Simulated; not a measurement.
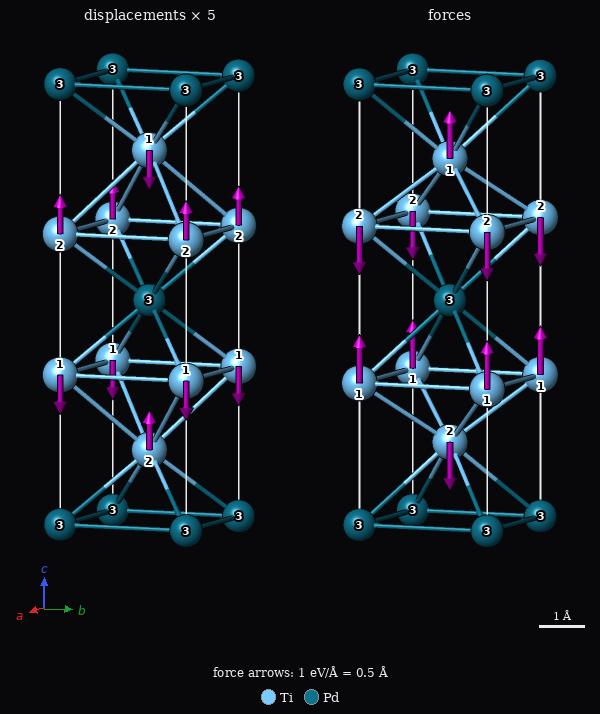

Left: a symmetric starting cell of Ti2Pd, with purple arrows for the displacements applied to it (without the part that the change of the cell carries along). Right: the displaced structure with the computed forces. Besides, the cell is strained by 0.0 % along c and +1.5 % across it (volume +2.9 %). The picture is a ball-and-stick view of the conventional cell (2 times the calculation's cell), seen slightly off an axis. Lengths and directions refer to the drawn axes.

Level of theory: DFT PBEsol, scalar-relativistic, plane waves, PAW. (plane-wave cutoff 420 eV; k-point mesh 18 × 18 × 18; occupations gaussian; smearing width 0.1 eV; no spin polarisation)

Question: Where do the forces point?

Answer: The Ti atoms are displaced by 0.18 Å relative to the cell: Ti1 0.18 Å along −c. No relaxation follows. The starting cell wasn't computed here and needn't be at equilibrium, so the pressure needn't be due to the change alone. Among the bonded contacts that change: Ti–Ti 2.837 → 2.645 Å, Pd–Ti 2.713 → 2.851 Å, Ti–Ti 3.090 → 3.136 Å, Pd–Pd 3.090 → 3.136 Å. The space group stays I4/mmm (No. 139). The pressure is −6.9 GPa (not all of it need come from the change, since the unchanged cell can be under pressure at this level too). The principal stresses (compression positive) are −7.9 GPa along c and −6.4 GPa across it. The largest forces, 2.3 eV/Å, act on Ti1 and Ti2; on Ti1 it points along +c. The forces point straight back along the displacements (cosine −1.00).

Timing: the PBEsol single point behind this (3 atoms in its input) needed 89 s of wall time on one thread (processor not recorded). The command was `dft run input.yaml --threads 1 --pin off --max-ram 1331MiB --backend cpu --events-out ev --progress --plain --runs-dir out`. The program was a development build.
